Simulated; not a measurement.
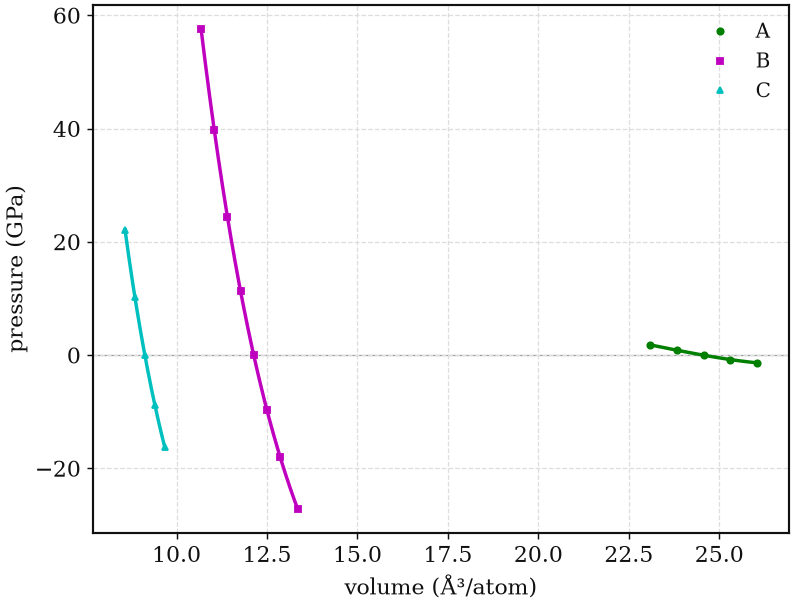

The picture above shows the pressure against volume, with one curve for each compound, for BW₂, Cr₂B and Na₂Au (all in space group I4/mcm (No. 140)). The labels are replaced by letters.

How it was computed, with an electronic-structure code: third-order Birch-Murnaghan fit to density functional energies at scaled volumes of the given relaxed cell, shape and atoms relaxed at each volume (as far as symmetry leaves them free); energies count from the fitted minimum; plane waves with PAW datasets, Γ-centred k mesh. Level: PBEsol, no spin polarisation.

- wave cutoff: 420 eV
- occupations: Gaussian
- smearing width: 0.1 eV

> Which letter stands for which compound?

A: Na2Au; B: BW2; C: Cr2B.

Limits of the calculation: no spin polarisation, a magnetic state may lie lower (Cr2B).

Cost: 18 of the runs behind this (inputs of 6 atoms) took 25 s to 1.7 min of wall time each (median 41 s), on 1 to 2 threads of various Arm Neoverse and Intel Xeon processors. The hosts were shared, so the times are rough. The program was a development build.
